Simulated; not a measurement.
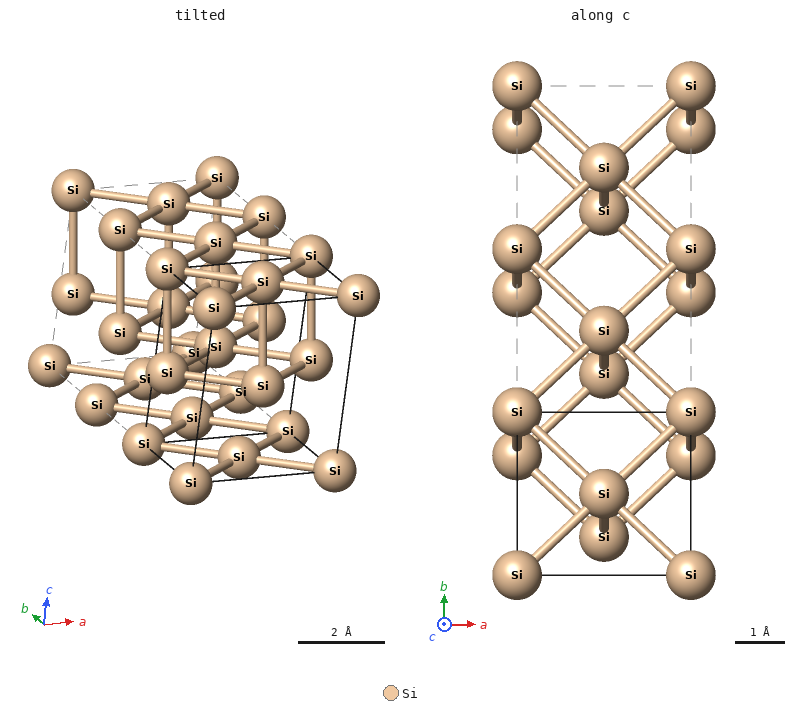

Ball-and-stick representation of a periodic structure, projected slightly off an axis and along the c axis. Solid lines give the unit cell, repeated here 1×3×1 times.

Description:

The element is silicon. Within 0.01 Å the space group is I4/mmm (No. 139), body-centred tetragonal. The cell holds four atoms.

The initial geometry was a structure as deposited in the Crystallography Open Database, with elements exchanged, so it need not be a known form of the compound. The geometry comes from a coarse first relaxation with DFT PBEsol, scalar-relativistic, plane waves, PAW.

Timing: the PBEsol cell relaxation behind this (4 atoms in its input) took 32 s (wall time) on one thread of Arm Neoverse V2, with a peak memory of 0.36 GiB. The host was shared, so the time is rough. The program was a development build.
